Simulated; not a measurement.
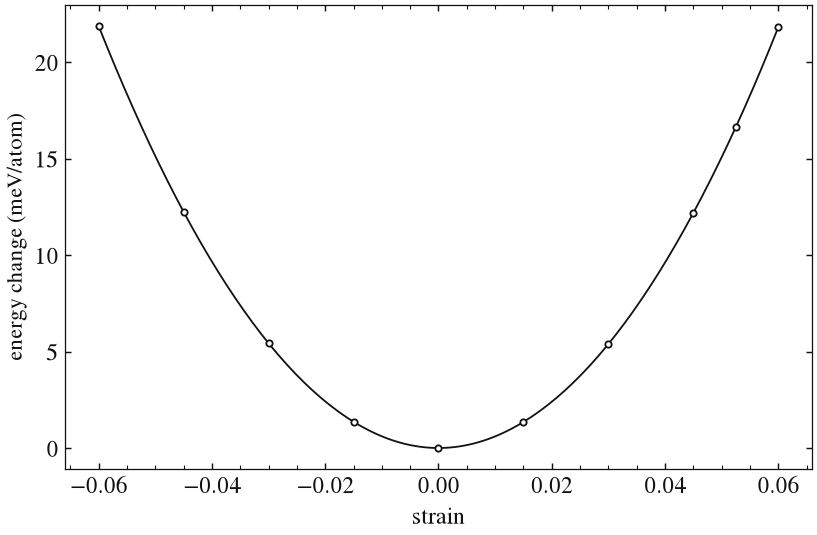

The plot gives the computed energy change against strain.

How it was computed, with an electronic-structure code: homogeneous strain of a crystal along one Voigt pattern with engineering shear, fractional coordinates fixed, by plane-wave density functional theory with PAW datasets, free energies less that of the undisturbed cell, pressure positive in compression; scalar-relativistic. Level: LDA, no spin polarisation.

> For which of these solids was it computed?
A. Si, I4/mmm (No. 139), 20.8 Å³/atom, strain pattern [0, 0, 1, 0, 0, 0]
B. SnO₂, P4_2/mnm (No. 136), 11.9 Å³/atom, strain pattern [1, -1, 0, 0, 0, 0]
C. CaF₂, Pmc2_1 (No. 26), 13.2 Å³/atom, strain pattern [1, 0, 0, 0, 0, 0]

B, SnO₂: energy change from 0.00 meV/atom to 21.87 meV/atom. The others give: Si, energy change from 0 meV/atom to 177 meV/atom; CaF₂, energy change from 0.00 meV/atom to 73.47 meV/atom.

For Si, limits of the calculation: narrow smearing for a metal.

Timing: 30 of the runs behind this (LDA single point; inputs of 4 to 6 atoms) took 7 to 43 s of wall time each (median 18 s), on 1 to 2 threads of AMD EPYC (Zen 3) or Intel Xeon at 2.5 GHz (Skylake/Cascade Lake). The hosts were shared, so the times are rough. The program was a development build.
